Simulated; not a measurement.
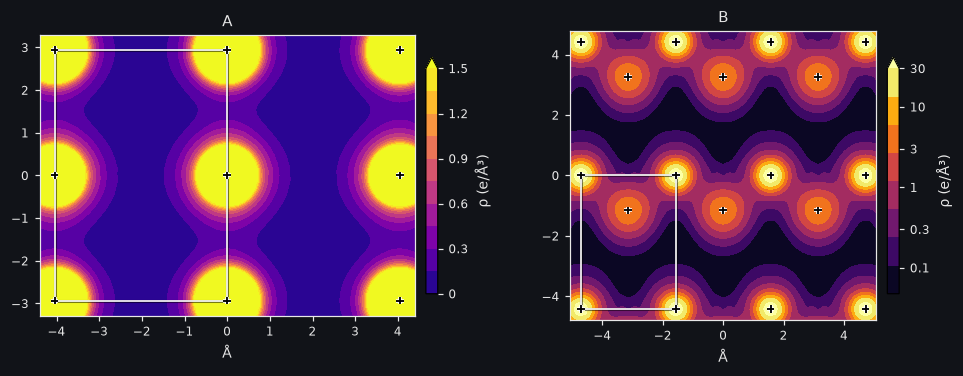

The valence electron density of 2 systems, each on a plane through atoms (crosses mark nuclei in the plane).

Theory: DFT LDA, scalar-relativistic, plane waves, PAW.

System 1: SnSe, the (100) plane of the conventional cell. Space group I4/mmm; changed on purpose from its base cell (strain -0.050 along x and y, -0.025 along z, atoms carried along); computed pressure about 5 GPa in this cell.

```xyz
4
Lattice="2.8595 -2.8595 0.0000 2.8595 2.8595 0.0000 0.0000 0.0000 5.8695" Properties=species:S:1:pos:R:3 pbc="T T T"
Sn    0.0000    0.0000    0.0000
Sn    2.8595    0.0000    2.9348
Se    2.8595    0.0000    0.0000
Se    0.0000    0.0000    2.9348
```

System 2: AlGaN2, the (010) plane of the conventional cell. Space group P-4m2; a cell that goes back to a database of computed crystals (as listed there, or changed since), not necessarily the ambient phase; computed pressure about −5 GPa in this cell.

```
CELL_PARAMETERS angstrom
3.14088 0.00000 0.00000
0.00000 3.14088 0.00000
0.00000 0.00000 4.42384
ATOMIC_POSITIONS crystal
Al 0.50000 0.50000 0.50000
Ga 0.00000 0.00000 0.00000
N 0.50000 0.00000 0.73826
N 0.00000 0.50000 0.26174
```

Q: Which map belongs to which system?

A: Panel A is system 1, SnSe: the plane holds Sn and Se. Sn–Se (2.93 Å): ρ is about 0.25 e/Å³ halfway. Panel B is system 2, AlGaN2: the plane holds Ga and N. Ga–N (1.95 Å): ρ at the midpoint is about 0.74 e/Å³.

Run times: of two timed runs behind this (LDA single point; inputs of 2 to 4 atoms), the shorter took 15 s of wall time and the longer 16 s, on one thread of Intel Xeon at 2.5 GHz (Skylake/Cascade Lake). Launch command: `dft run input.yaml --threads 1 --pin off --max-ram 2560MiB --backend cpu --events-out ev --progress --plain --runs-dir out`. The hosts were shared, so the times are rough. The program was a development build.
